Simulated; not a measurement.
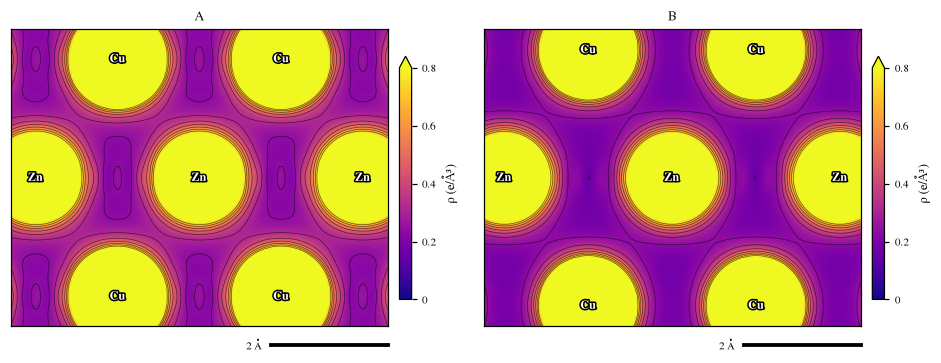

ZnCu. The valence electron density of two cells that differ in size and shape, on the (110) plane of each (indices in the axes of the calculation cell), at one length scale and on one colour scale: B has 13.7 Å³ an atom and A 11.5.

Space group P4/mmm; computed without spin polarisation.

Level of theory: DFT PBE, scalar-relativistic, plane waves, PAW.

In a PAW calculation such maps are meaningful between the atoms, not at the nuclei.

The larger cell:

```yaml
crystal:
  lattice:
    - [3.09225, 0.00000, 0.00000]
    - [0.00000, 3.09225, 0.00000]
    - [0.00000, 0.00000, 2.87138]
  atoms:
    - { symbol: Zn, position: [0.50000, 0.50000, 0.50000] }
    - { symbol: Cu, position: [0.00000, 0.00000, 0.00000] }
```

The smaller cell: a = 2.871 Å, b = 2.871 Å, c = 2.798 Å, α = 90.00°, β = 90.00°, γ = 90.00°.

What changes from the larger cell to the smaller?

From the larger cell to the smaller, the shortest Cu–Cu contact goes from 2.87 to 2.80 Å, and the density at its midpoint from 0.19 to 0.26 e/Å³; Zn–Zn goes from 2.87 to 2.80 Å, and the density at its midpoint from 0.16 to 0.25 e/Å³; Zn–Cu goes from 2.62 to 2.47 Å, and the density at its midpoint from 0.24 to 0.31 e/Å³; the pressure goes from −5 to 19 GPa.

Of two timed runs behind this (PBE single point; inputs of 2 atoms), the shorter took 15 s of wall time and the longer 18 s, on one thread of Arm Neoverse V1. Launch command: `dft run input.yaml --threads 1 --pin off --max-ram 2560MiB --backend cpu --events-out ev --progress --plain --runs-dir out`. The hosts were shared, and the program was a development build.
